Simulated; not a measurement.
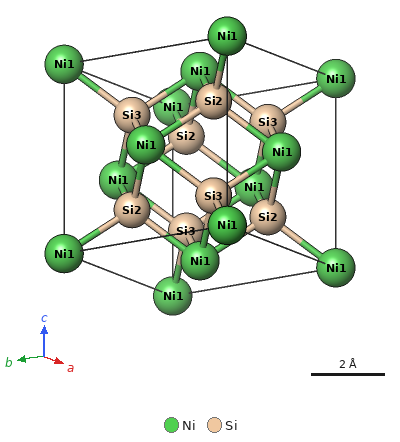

Figure 1. The structure (ball-and-stick view of the cell 4 times as large as that of the calculation, set on its symmetry axes, seen at an oblique angle; atoms are numbered from 1 in the order of the input).

**Two runs on NiSi$_{2}$**

System: NiSi$_{2}$ (3 atoms in the cell).
Method of the first run: Kohn-Sham DFT of a periodic cell, PBEsol, all-electron LAPW, scalar-relativistic, spin-polarised.

The structure derives from an entry of the Crystallography Open Database. Text and figures count atoms from 1; the logs count them from 0 in places.

**Input, the first run**
```yaml
crystal:
  lattice:
    - [0.0, 2.703, 2.703]
    - [2.703, 0.0, 2.703]
    - [2.703, 2.703, 0.0]
  atoms:
    - { symbol: Ni, position: [0.0, 0.0, 0.0], spin: 1.0 }
    - { symbol: Si, position: [0.75, 0.75, 0.75] }
    - { symbol: Si, position: [0.25, 0.25, 0.25] }
kpoints:
  mp_grid: { grid: [9, 9, 9] }
scf:
  occupations: { method: fermi_dirac, width: 0.05 }
hamiltonian:
  xc: pbesol
  pseudopotentials: { kind: all_electron, lapw: { basis_error: 0.001 } }
magnetization:
  spin_polarized: true
output:
  forces: true
  stress: true
  eigenvalues: true
  populations: true
```

Launched with:
```bash
dft run input.yaml --threads 4 --pin off --max-ram 12288MiB --backend cpu --events-out ev --progress --plain --runs-dir out
```

Hardware: 4 threads of Arm Neoverse V2, 128 GiB of memory available, shared host.

**Output, shortened to warnings, some set-up lines, iterations and results (the first run)**
```
WARN: the starting moments were not kept: the SCF closed with an absolute magnetisation of 1.3e-6 μB, where they sum to 1 μB in size (1 site). That is at most 0.1 of that sum. Measured as dr2_m measures the in/out step, that magnetisation stands 3.6e-14 eV from none, at or under the dr2_threshold of 1.0e-7 eV: it is no larger than a step whose dr2_m would equal this threshold. The system may hold …
Basis set: ecut = 293.3744697193236 eV, 459 PW (Γ), exchange–correlation at level 2
Symmetry: 48 space group operations
k-points: 35 of 729
Initial density: superposition of atomic densities (chi_scale 0.1, normalization cell)
[...]
SCF iter   1: F=—  HF=-57106.015794 eV  |F-HF|=—  |Δ(HF+E_count)|=         —  Δρ=4.45e-2 (↑1.93e-2 ↓4.45e-2)  dr2=1.75e0  dr2_m=1.90e-1  M=0.086 μB ∫|m|=0.136 μB  β_m=0.30  …
SCF iter   2: F=—  HF=-57105.801478 eV  |F-HF|=—  |Δ(HF+E_count)|=   2.14e-1  Δρ=3.13e-2 (↑1.56e-2 ↓3.13e-2)  dr2=8.82e-1  dr2_m=1.00e-1  M=0.064 μB ∫|m|=0.113 μB  β_m=0.57  …
SCF iter   3: F=—  HF=-57106.018903 eV  |F-HF|=—  |Δ(HF+E_count)|=   2.17e-1  Δρ=2.12e-2 (↑1.41e-2 ↓2.12e-2)  dr2=9.03e-1  dr2_m=6.19e-3  M=0.023 μB ∫|m|=0.042 μB  β_m=0.43  …
SCF iter   4: F=—  HF=-57105.414192 eV  |F-HF|=—  |Δ(HF+E_count)|=   6.05e-1  Δρ=4.71e-3 (↑4.71e-3 ↓4.51e-3)  dr2=6.19e-2  dr2_m=2.77e-5  M=0.003 μB ∫|m|=0.019 μB  β_m=0.72  …
SCF iter   5: F=—  HF=-57105.410378 eV  |F-HF|=—  |Δ(HF+E_count)|=         —  Δρ=2.32e-3 (↑2.32e-3 ↓2.06e-3)  dr2=1.62e-2  dr2_m=2.07e-5  M=0.000 μB ∫|m|=0.002 μB  β_m=0.86  …
SCF iter   6: F=—  HF=-57105.408297 eV  |F-HF|=—  |Δ(HF+E_count)|=   2.08e-3  Δρ=9.60e-4 (↑9.60e-4 ↓8.73e-4)  dr2=2.66e-3  dr2_m=1.47e-6  M=-0.000 μB ∫|m|=0.002 μB  β_m=0.93  …
SCF iter   7: F=—  HF=-57105.407775 eV  |F-HF|=—  |Δ(HF+E_count)|=   5.22e-4  Δρ=1.53e-4 (↑1.53e-4 ↓1.50e-4)  dr2=5.03e-5  dr2_m=4.66e-8  M=-0.000 μB ∫|m|=0.001 μB  β_m=0.96  …
SCF iter   8: F=—  HF=-57105.407804 eV  |F-HF|=—  |Δ(HF+E_count)|=   2.92e-5  Δρ=4.46e-5 (↑4.46e-5 ↓3.98e-5)  dr2=4.51e-6  dr2_m=4.26e-9  M=0.000 μB ∫|m|=0.000 μB  β_m=0.98  …
SCF iter   9: F=—  HF=-57105.407804 eV  |F-HF|=—  |Δ(HF+E_count)|=   3.28e-7  Δρ=1.38e-5 (↑1.38e-5 ↓1.12e-5)  dr2=3.72e-7  dr2_m=1.27e-9  M=0.000 μB ∫|m|=0.000 μB  β_m=0.98  …
SCF iter  10: F=—  HF=-57105.407804 eV  |F-HF|=—  |Δ(HF+E_count)|=   1.42e-7  Δρ=2.43e-6 (↑2.43e-6 ↓2.18e-6)  dr2=5.93e-9  dr2_m=5.44e-11  M=0.000 μB ∫|m|=0.000 μB  β_m=0.93  …
SCF iter  11: F=—  HF=-57105.407804 eV  |F-HF|=—  |Δ(HF+E_count)|=   1.96e-9  Δρ=7.89e-7 (↑7.89e-7 ↓7.74e-7)  dr2=8.84e-10  dr2_m=5.68e-12  M=0.000 μB ∫|m|=0.000 μB  β_m=0.95 …
SCF iter  12: F=-57105.407804 eV  HF=-57105.407804 eV  |F-HF|=2.91e-11  |Δ(HF+E_count)|=  2.91e-11  Δρ=2.18e-7 (↑2.05e-7 ↓2.18e-7)  dr2=5.81e-11  dr2_m=4.23e-13  M=0.000 μB …
SCF 1 converged in 12 iterations: F = -57105.407804 eV  dr2 = 5.81e-11
WARN: the starting moments were not kept: the SCF closed with an absolute magnetisation of 1.3e-6 μB, where they sum to 1 μB in size (1 site). That is at most 0.1 of that sum. Measured as dr2_m measures the in/out step, that magnetisation stands 3.6e-14 eV from none, at or under the dr2_threshold …
SCF converged after 12 iterations
Magnetization: 0.0000 μB (21.0000 up, 21.0000 down)
Absolute magnetization: 0.0000 μB (∫|ρ↑−ρ↓|)
Spin contamination: 0.0000 ħ² per cell (⟨S²⟩ above its minimum at these occupations)
Per-site moments (μB) at R_I (Å): [(6.885104220089033e-8, 1.2742860317301197), (5.9604027491388933e-8, 1.0665805998175868), (5.9604027491388933e-8, 1.0665805998175868)]
Free energy (F): -57105.407804 eV
Harris-Foulkes:  -57105.407804 eV  (|F-HF|=2.91e-11)
Internal energy: -57105.400042 eV  (E = F + TS)
E sigma→0 (E₀):  -57105.403923 eV
Entropy (-TS):   -0.007761 eV (-2.587 meV/atom)
Fermi energy:    14.495121 eV
--- Per-component energies (eV) ---
  E_band       = -1709.789222
  E_kinetic    = 57802.544654
  E_xc         = -2804.945006
  E_electrostatic = -112102.999691  (all electrons and nuclei)
  E_smearing   = -0.007761  (= −TS)
  E_closure    = 0.000000  (closes the sum)
  E_atoms      = -57084.767189  (free atoms, spherical and without spin; not in F)
[...]
```

For the second run the input was changed thus:
```diff
-    - { symbol: Ni, position: [0.0, 0.0, 0.0], spin: 1.0 }
-    - { symbol: Si, position: [0.75, 0.75, 0.75] }
-    - { symbol: Si, position: [0.25, 0.25, 0.25] }
+    - { symbol: Ni, position: [0.004926, 0.009894, -0.004602], spin: 1.0 }
+    - { symbol: Si, position: [0.753316, 0.750879, 0.766417] }
+    - { symbol: Si, position: [0.244696, 0.252961, 0.255178] }
```

What does this change do to the results?

With the same functional and potentials, the second run lies 7.2 meV per atom higher. The pressure goes from −0.92 to −0.72 GPa. The largest force goes from 0.000 to 0.455 eV/Å. The number of SCF iterations is the same. The irreducible k-points go from 35 to 365. The plane waves at Γ go from 459 to 531. On the same kind of shared host the second run took about 15 times as long.

**Output, shortened to warnings, some set-up lines, iterations and results (the second run)**
```
WARN: the starting moments were not kept: the SCF closed with an absolute magnetisation of 1.4e-6 μB, where they sum to 1 μB in size (1 site). That is at most 0.1 of that sum. Measured as dr2_m measures the in/out step, that magnetisation stands 4.5e-14 eV from none, at or under the dr2_threshold of 1.0e-7 eV: it is no larger than a step whose dr2_m would equal this threshold. The system may hold …
Basis set: ecut = 303.75175261732215 eV, 531 PW (Γ), exchange–correlation at level 2
Symmetry: 1 space group operations
k-points: 365 of 729 (time reversal used)
Initial density: superposition of atomic densities (chi_scale 0.1, normalization cell)
[...]
SCF iter   1: F=—  HF=-57106.003212 eV  |F-HF|=—  |Δ(HF+E_count)|=         —  Δρ=4.51e-2 (↑1.98e-2 ↓4.51e-2)  dr2=1.78e0  dr2_m=1.99e-1  M=0.082 μB ∫|m|=0.135 μB  β_m=0.30  …
SCF iter   2: F=—  HF=-57105.786423 eV  |F-HF|=—  |Δ(HF+E_count)|=   2.17e-1  Δρ=3.17e-2 (↑1.61e-2 ↓3.17e-2)  dr2=9.01e-1  dr2_m=1.05e-1  M=0.059 μB ∫|m|=0.113 μB  β_m=0.57  …
SCF iter   3: F=—  HF=-57105.976989 eV  |F-HF|=—  |Δ(HF+E_count)|=   1.91e-1  Δρ=2.12e-2 (↑1.41e-2 ↓2.12e-2)  dr2=9.07e-1  dr2_m=6.04e-3  M=0.022 μB ∫|m|=0.041 μB  β_m=0.44  …
SCF iter   4: F=—  HF=-57105.392317 eV  |F-HF|=—  |Δ(HF+E_count)|=   5.85e-1  Δρ=4.72e-3 (↑4.72e-3 ↓4.46e-3)  dr2=6.06e-2  dr2_m=4.25e-5  M=0.003 μB ∫|m|=0.018 μB  β_m=0.72  …
SCF iter   5: F=—  HF=-57105.388874 eV  |F-HF|=—  |Δ(HF+E_count)|=         —  Δρ=2.27e-3 (↑2.27e-3 ↓2.06e-3)  dr2=1.58e-2  dr2_m=1.41e-5  M=0.001 μB ∫|m|=0.002 μB  β_m=0.86  …
SCF iter   6: F=—  HF=-57105.386727 eV  |F-HF|=—  |Δ(HF+E_count)|=   2.15e-3  Δρ=9.23e-4 (↑9.23e-4 ↓8.41e-4)  dr2=2.43e-3  dr2_m=1.46e-6  M=-0.000 μB ∫|m|=0.002 μB  β_m=0.93  …
SCF iter   7: F=—  HF=-57105.386298 eV  |F-HF|=—  |Δ(HF+E_count)|=   4.29e-4  Δρ=1.52e-4 (↑1.52e-4 ↓1.50e-4)  dr2=5.06e-5  dr2_m=4.79e-8  M=-0.000 μB ∫|m|=0.001 μB  β_m=0.96  …
SCF iter   8: F=—  HF=-57105.386326 eV  |F-HF|=—  |Δ(HF+E_count)|=   2.78e-5  Δρ=4.40e-5 (↑4.40e-5 ↓3.86e-5)  dr2=4.26e-6  dr2_m=4.99e-9  M=-0.000 μB ∫|m|=0.000 μB  β_m=0.97  …
SCF iter   9: F=—  HF=-57105.386325 eV  |F-HF|=—  |Δ(HF+E_count)|=   3.36e-7  Δρ=1.41e-5 (↑1.41e-5 ↓1.14e-5)  dr2=3.75e-7  dr2_m=1.17e-9  M=0.000 μB ∫|m|=0.000 μB  β_m=0.96  …
SCF iter  10: F=—  HF=-57105.386325 eV  |F-HF|=—  |Δ(HF+E_count)|=   1.42e-7  Δρ=2.55e-6 (↑2.55e-6 ↓2.23e-6)  dr2=6.05e-9  dr2_m=6.60e-11  M=0.000 μB ∫|m|=0.000 μB  β_m=0.95  …
SCF iter  11: F=—  HF=-57105.386325 eV  |F-HF|=—  |Δ(HF+E_count)|=   1.13e-9  Δρ=8.09e-7 (↑8.09e-7 ↓8.00e-7)  dr2=9.72e-10  dr2_m=5.90e-12  M=0.000 μB ∫|m|=0.000 μB  β_m=0.95 …
SCF iter  12: F=-57105.386325 eV  HF=-57105.386325 eV  |F-HF|=7.28e-11  |Δ(HF+E_count)|=  1.16e-10  Δρ=2.17e-7 (↑2.07e-7 ↓2.17e-7)  dr2=5.51e-11  dr2_m=4.56e-13  M=0.000 μB …
SCF 1 converged in 12 iterations: F = -57105.386325 eV  dr2 = 5.51e-11
WARN: the starting moments were not kept: the SCF closed with an absolute magnetisation of 1.4e-6 μB, where they sum to 1 μB in size (1 site). That is at most 0.1 of that sum. Measured as dr2_m measures the in/out step, that magnetisation stands 4.5e-14 eV from none, at or under the dr2_threshold …
SCF converged after 12 iterations
Magnetization: 0.0000 μB (21.0000 up, 21.0000 down)
Absolute magnetization: 0.0000 μB (∫|ρ↑−ρ↓|)
Spin contamination: 0.0000 ħ² per cell (⟨S²⟩ above its minimum at these occupations)
Per-site moments (μB) at R_I (Å): [(1.0704484765255984e-7, 1.2556465347662868), (7.513251265578447e-8, 1.0535535503797624), (7.384172828750479e-8, 1.0535535503797624)]
Free energy (F): -57105.386325 eV
Harris-Foulkes:  -57105.386325 eV  (|F-HF|=7.28e-11)
Internal energy: -57105.378570 eV  (E = F + TS)
E sigma→0 (E₀):  -57105.382448 eV
Entropy (-TS):   -0.007755 eV (-2.585 meV/atom)
Fermi energy:    14.479782 eV
--- Per-component energies (eV) ---
  E_band       = -1709.943975
  E_kinetic    = 57802.670858
  E_xc         = -2804.967879
  E_electrostatic = -112103.081549  (all electrons and nuclei)
  E_smearing   = -0.007755  (= −TS)
  E_closure    = 0.000000  (closes the sum)
  E_atoms      = -57084.767189  (free atoms, spherical and without spin; not in F)
[...]
```

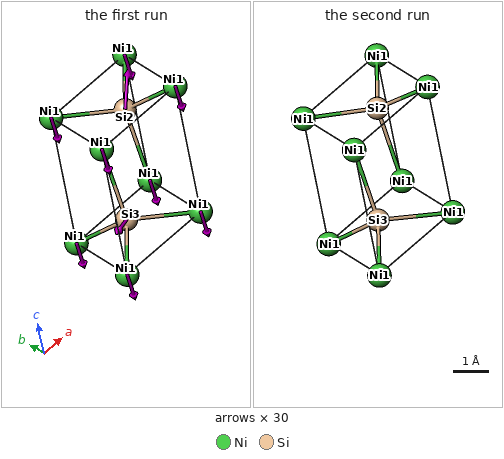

Figure 2. The two input geometries at one scale (ball-and-stick view of the cell of the calculation, seen slightly off an axis). The pink arrows on the first give the shifts of the atoms relative to the cell, with their mean removed, magnified 30 times. Si2 moves most: 0.040 Å. By element the largest moves are Si 0.040 Å, Ni 0.033 Å. (The mean shift of all atoms is removed.) The lattice vectors keep their values. Among the contacts that change: Ni1–Si2 2.341 → 2.407 Å, Ni1–Si3 2.341 → 2.373 Å.

**The two runs side by side**

```csv
quantity,the first run,the second run
outcome,converged,converged
free energy per atom (eV),−19035.1359,−19035.1288
"energy per atom, smearing taken to zero (eV)",−19035.1346,−19035.1275
gap on the mesh (eV),0.00,0.00
net moment of the cell (μB),0.00,0.00
absolute moment of the cell (μB),0.00,0.00
pressure (GPa),−0.92,−0.72
largest force (eV/Å),0.000,0.455
SCF iterations,12,12
irreducible k-points,35,365
plane waves at Γ,459,531
wall time (shared host),9.1 s,2.3 min
```

For both runs: Warnings: starting moments were lost or changed.
